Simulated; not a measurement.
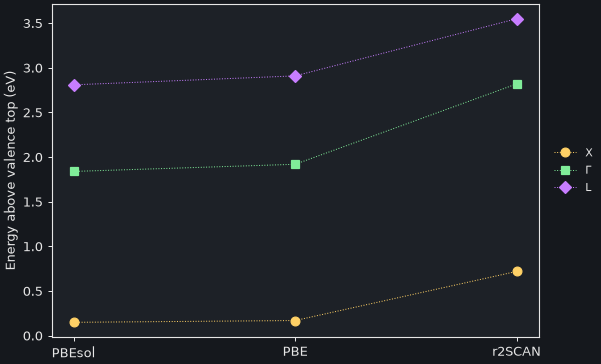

Lowest conduction level at each named k point, counted from the valence-band top at Γ, by several methods on one cell of rocksalt MgTe, space group Fm-3m, 2 atoms in the primitive cell; cubic a = 5.945 Å. All runs are with spin-orbit coupling and carry no moments.

| method | program | X (eV) | Γ (eV) | L (eV) |
| --- | --- | --- | --- | --- |
| PBEsol | unnamed code | 0.15 | 1.84 | 2.81 |
| PBE | unnamed code | 0.17 | 1.92 | 2.91 |
| r2SCAN | unnamed code | 0.72 | 2.82 | 3.55 |

> One method is left out: HSE06. Predict its row. It was run as: HSE06, built-in PAW, 4×4×4 k mesh, 420 eV cutoff, Fermi-Dirac smearing of 0.05 eV.

HSE06 gives 0.77 eV at X, 2.77 eV at Γ and 3.64 eV at L, which is +0.60 eV from PBE at X.

> Does HSE06 shift these levels rigidly from PBE?

The shifts are +0.60 eV at X, +0.85 eV at Γ and +0.73 eV at L: a spread of 0.25 eV on a mean of 0.73 eV, so one shift describes them only roughly.

> How do the methods rank at X?

From low to high: PBEsol 0.15, PBE 0.17, r2SCAN 0.72, HSE06 0.77 eV. Too close to rank are PBEsol against PBE and r2SCAN against HSE06 (different meshes and cutoffs).

Settings. PBEsol: built-in PAW, 6×6×6 k mesh, 420 eV cutoff, Fermi-Dirac smearing of 0.05 eV. PBE: built-in PAW, 6×6×6 k mesh, 420 eV cutoff, Fermi-Dirac smearing of 0.05 eV. r2SCAN: built-in PAW, 6×6×6 k mesh, 500 eV cutoff, Fermi-Dirac smearing of 0.05 eV.

These are four of the 6 methods that were run on this cell. The usual form of MgTe is wurtzite or NiAs-type. PBEsol, r2SCAN and HSE06: the PAW data sets were made with another functional. LDA, GGA and most meta-GGA functionals understate gaps. HSE06: the k mesh is coarse, so the values aren't converged, least of all with exact exchange.

Wall times with 2 atoms in the input: PBE band structure with spin-orbit coupling, 4.1 s; PBEsol band structure with spin-orbit coupling, 23 s; HSE06 single point with spin-orbit coupling, 45 s; r2SCAN band structure with spin-orbit coupling, 51 s. They ran on 2 threads of AMD EPYC 9R45 (Zen 5) or Arm Neoverse V2. Launch command: `dft run input.yaml --threads 2 --pin off --max-ram 5632MiB --backend cpu --events-out ev --progress --plain --runs-dir out`. The times give a sense of scale, and aren't a controlled comparison. The hosts were shared with other jobs. The program was a development build.
